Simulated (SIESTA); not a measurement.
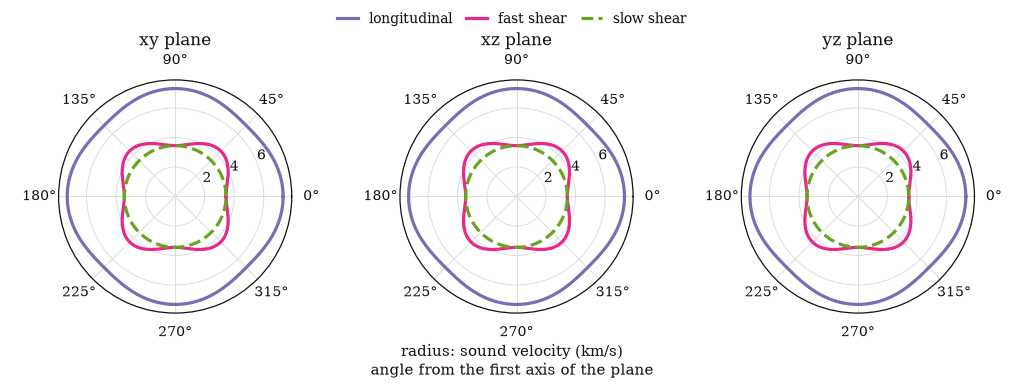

Calculation (SIESTA 5.4.2): DFT in numerical atomic orbitals with pseudopotentials, no spin polarisation; elastic constants in Voigt order on the axes of the given cell. Level: PBEsol.

| setting | value |
| --- | --- |
| k mesh | 6×6×6 |
| occupations | Fermi–Dirac |
| smearing width | 0.05 eV |
| potentials | PseudoDojo 0.4 standard, converted to PSML, two zetas on semicore shells |
| program settings | basis DZP, mesh cutoff 800 Ry |

The given structure:
```
CELL_PARAMETERS angstrom
0.00002 2.71283 2.71283
2.71283 0.00002 2.71283
2.71283 2.71283 0.00002
ATOMIC_POSITIONS crystal
Ca 0.00000 0.00000 0.00000
F 0.75000 0.75000 0.75000
F 0.25000 0.25000 0.25000
```

Sound velocities against the direction of travel in the xy, xz and yz planes, from the elastic constants and the density for CaF₂, space group Fm-3m (No. 225).

Along x the longitudinal wave runs at 7.32 km/s and the transverse ones at 3.45 and 3.45 km/s, the same along y and z; along x + y they run at 6.81, 4.36 and 3.45 km/s (density 3.25 g/cm³). Over all directions E runs from 102 to 151 GPa, a ratio of 1.49. E is 151 GPa along x, y and z alike, and 102 GPa along the body diagonal x + y + z. The Hill averages are K = 91 GPa and G = 47 GPa; K/G = 1.96.

Caveats: mulliken charges of long orbitals.

Timing: the PBEsol elastic-constant run behind this (3 atoms in its input) took 15 min on one thread of Intel Xeon Platinum 8375C (Ice Lake). The host was shared with other jobs, which can slow a run.
